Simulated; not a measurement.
## Electronic structure of CsI in real space

Input

```
crystal:
  lattice:
    - [0.0, 3.905081252, 3.905081252]
    - [3.905081252, 0.0, 3.905081252]
    - [3.905081252, 3.905081252, 0.0]
  atoms:
    - { symbol: Cs, position: [0.0, 0.0, 0.0] }
    - { symbol: I, position: [0.5, 0.5, 0.5] }
hamiltonian:
  xc: { exchange: pbe, correlation: pbe, exx: { coeff: 0.25, omega: 0.2 } }
  pseudopotentials: { kind: paw }
kpoints:
  mp_grid: { grid: [3, 3, 3] }
scf:
  occupations: { method: fermi_dirac, width: 0.05 }
output:
  forces: true
  stress: true
  eigenvalues: true
  write_density: true
  write_potential: true
  elf: true
  volumetric_format: npy
```

Command:

```sh
dft run input.yaml --threads 2 --pin off --max-ram 5632MiB --backend cpu --events-out ev --progress --plain --runs-dir out
```

Below, planes, directions and counts refer to the conventional cell (a = 7.81 Å, b = 7.81 Å, c = 7.81 Å, α = 90.00°, β = 90.00°, γ = 90.00°).

Space group Fm-3m; a structure from a database of computed crystals, not necessarily the ambient phase.

The calculation used Kohn-Sham DFT of a periodic cell, HSE06 form with a typed share of exact exchange, built-in PAW.

In a PAW calculation such maps are meaningful between the atoms, not at the nuclei.

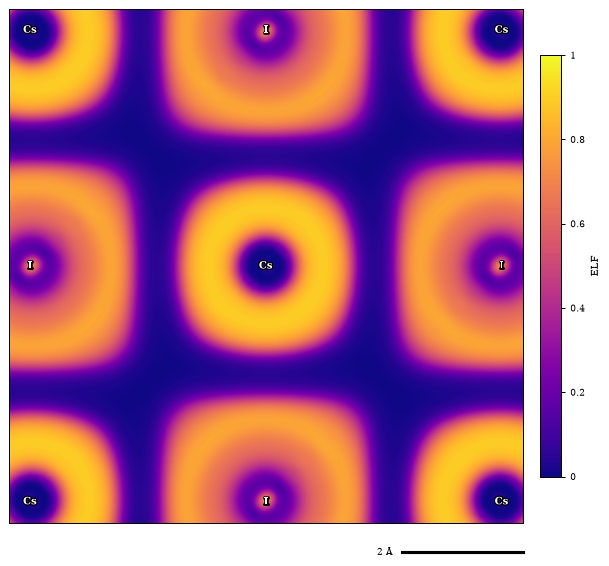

Figure 1. Electron localisation function on the (001) plane of the conventional cell.

Describe what can be read from this map.

- Atoms in the plane: Cs and I.
- Cs–I (3.91 Å): the ELF peaks at about 0.80 in the valence shell of I, 1.3 Å from its nucleus, and drops to about 0.05 between the two atoms (an ionic contact with no shared pair).
- The features right at Cs lie inside the PAW spheres, where the map follows smoothed inner orbitals and isn't to be read closely.

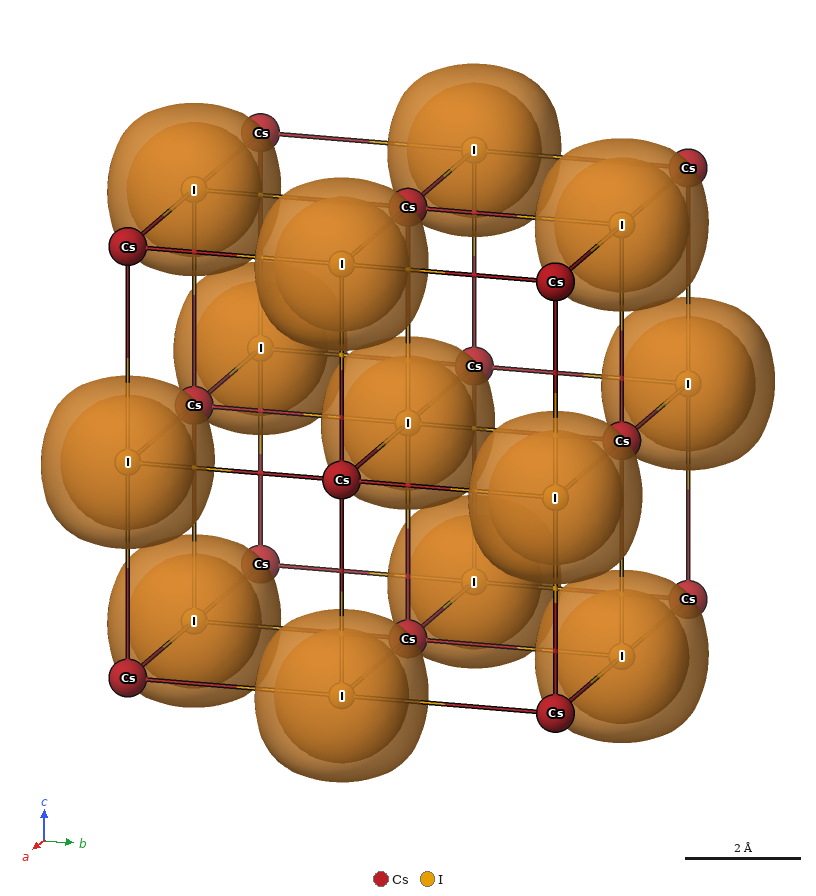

Figure 2. Isosurface of the electron localisation function at 0.75 (orange), seen slightly off an axis. Core shells and regions of very low density are left out. Sticks mark near contacts.

Describe the localisation domains.

The ELF exceeds this value in four regions wrapped around I (the valence shell of each), counted in one cell of 8 atoms. Regions shared between cells count once.

Metal or insulator at this level of theory?

It is gapped, with a Kohn–Sham gap of 4.9 eV on the k-point mesh (the band edges may lie off the mesh, which would make the gap smaller).

Cost: a run of the calculation behind this (2 atoms in its input) took 21 s of wall time on 2 threads of Intel Xeon Platinum 8259CL (Skylake/Cascade Lake), with a peak memory of 0.9 GiB. The host was shared, so the time is rough. The program was a development build.
